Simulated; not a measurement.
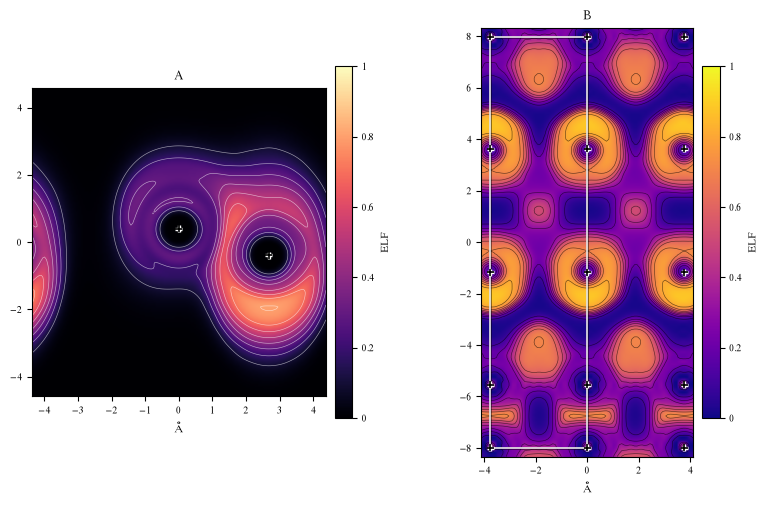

The electron localisation function of 2 systems, each on a plane through atoms (crosses mark nuclei in the plane).

These are results of DFT PBE+D3(BJ), scalar-relativistic, plane waves, PAW, not measurements.

System 1: InSb (slab), the (110) plane of the calculation cell, a cut from vacuum to vacuum. 

```
In Sb
1.0
     4.64457    0.00000    0.00000
    -2.32228    4.02232    0.00000
     0.00000    0.00000   28.00000
In Sb
1 1
Cartesian
  0.0000 2.6816 14.3900
  2.3223 1.3408 13.6100
```

System 2: GaSe, the (010) plane of the conventional cell. Space group P6₃/mmc.

```yaml
crystal:
  lattice:
    - [3.76932, 0.00000, 0.00000]
    - [-1.88466, 3.26433, 0.00000]
    - [0.00000, 0.00000, 15.96644]
  atoms:
    - { symbol: Ga, position: [0.33333, 0.66667, 0.17349] }
    - { symbol: Ga, position: [0.66667, 0.33333, 0.67349] }
    - { symbol: Ga, position: [0.33333, 0.66667, 0.32651] }
    - { symbol: Ga, position: [0.66667, 0.33333, 0.82651] }
    - { symbol: Se, position: [0.33333, 0.66667, 0.59970] }
    - { symbol: Se, position: [0.66667, 0.33333, 0.09970] }
    - { symbol: Se, position: [0.33333, 0.66667, 0.90030] }
    - { symbol: Se, position: [0.66667, 0.33333, 0.40030] }
```

Match each panel to its system.

Panel A is system 1, InSb: the plane holds In and Sb. In–Sb (2.79 Å): the ELF is about 0.60 at the midpoint. Panel B is system 2, GaSe: the plane holds Ga and Se. Ga–Ga (2.44 Å): the ELF peaks at about 0.70 between the atoms.

Of two timed runs behind this (PBE+D3(BJ) cell relaxation; inputs of 2 to 8 atoms), the shorter needed 38 s of wall time and the longer 39 s, on one thread of AMD EPYC 9R45 (Zen 5) or Arm Neoverse V1. Launch command: `dft run input.yaml --threads 1 --pin off --max-ram 2560MiB --backend cpu --events-out ev --progress --plain --runs-dir out`. The hosts were shared with other jobs. The program was a development build.
